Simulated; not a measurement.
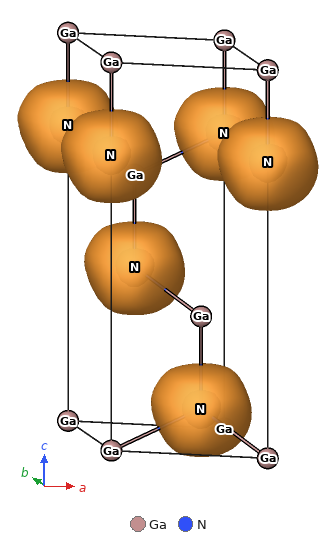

GaN. Isosurface of the ELF at 0.6 (orange), seen slightly off an axis. Core shells and regions of very low density are left out. Sticks mark near contacts.

Space group R3m; a structure from a database of computed crystals, not necessarily the ambient phase; changed on purpose from its base cell (all N atoms moved +0.100 Å, as atom 2 towards its neighbour atom 1 (Ga) at 1.970 A); not relaxed (largest force 1.5 eV/Å).

Level of theory: DFT PBE, scalar-relativistic, plane waves, PAW.

Question: Identify the bonds, lone pairs and shells in this picture.

Answer: At this value the surface marks out three regions wrapped around N (the valence shell of each), counted in one cell of 6 atoms. Any copies at cell faces, edges or corners count once.

Values along the shortest contacts:
Ga–N (1.87 Å): the ELF peaks at about 0.85 in the valence shell of N, 0.6 Å from its nucleus, and is about 0.50 at the midpoint. Ga–N (2.01 Å): the ELF peaks at about 0.85 in the valence shell of N, 0.7 Å from its nucleus, and is about 0.45 at the midpoint.

Question: Does the calculation make it a metal, or give it a gap?

Answer: It is gapped, with a Kohn–Sham gap of 1.4 eV on the k-point mesh, an upper bound to the gap of this method.

The PBE single point behind this (2 atoms in its input) took 2.3 s (wall time) on one thread of Intel Xeon 6975P-C (Granite Rapids), with a peak memory of 0.4 GiB. Command: `dft run input.yaml --threads 1 --pin off --max-ram 2560MiB --backend cpu --events-out ev --progress --plain --runs-dir out`. The host was shared with other jobs. The program was a development build.
